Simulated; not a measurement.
```
CELL_PARAMETERS angstrom
4.89264 0.00000 0.00000
0.00000 4.89452 0.00000
0.00000 0.00000 3.15123
ATOMIC_POSITIONS crystal
Sn 0.50000 0.50000 0.50000
Sn 0.00000 0.00000 0.00000
O 0.30650 0.30666 0.00000
O 0.80650 0.19334 0.50000
O 0.19350 0.80666 0.50000
O 0.69350 0.69334 0.00000
```

Space group P4₂/mnm (the run itself found Pnnm); a cell that goes back to a database of computed crystals (as listed there, or changed since), not necessarily the ambient phase.

The calculation used an electronic-structure code, DFT PBE, scalar-relativistic, plane waves, PAW.

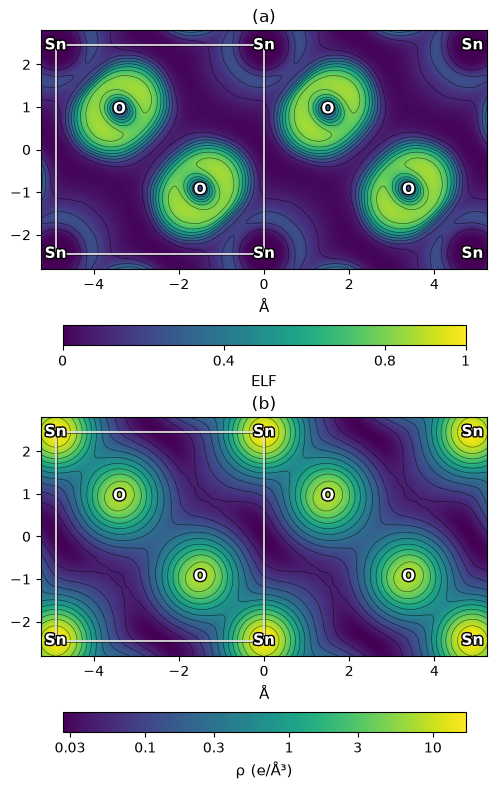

SnO2. (a) electron localisation function; (b) valence electron density on the (001) plane of the conventional cell.

Core electrons are frozen (PAW), and the valence fields are smoothed inside the atomic spheres.

Describe what can be read from this map.

Answer. The plane passes through Sn and O nuclei. Sn–O (2.12 Å): ρ at the midpoint is about 0.57 e/Å³; the ELF peaks at about 0.80 in the valence shell of O, 0.6 Å from its nucleus, and is about 0.25 at the midpoint: no shared electron pair shows on this line. Between the atoms the lowest density in this plane is 0.03 e/Å³. The ELF also peaks beside O, away from the bonds: lone-pair regions.

Cost: the PBE single point behind this (6 atoms in its input) took 16 s (wall time) on one thread of Arm Neoverse V2, with a peak memory of 0.43 GiB. The command was `dft run input.yaml --threads 1 --pin off --max-ram 2560MiB --backend cpu --events-out ev --progress --plain --runs-dir out`. The host was shared with other jobs. The program was a development build.
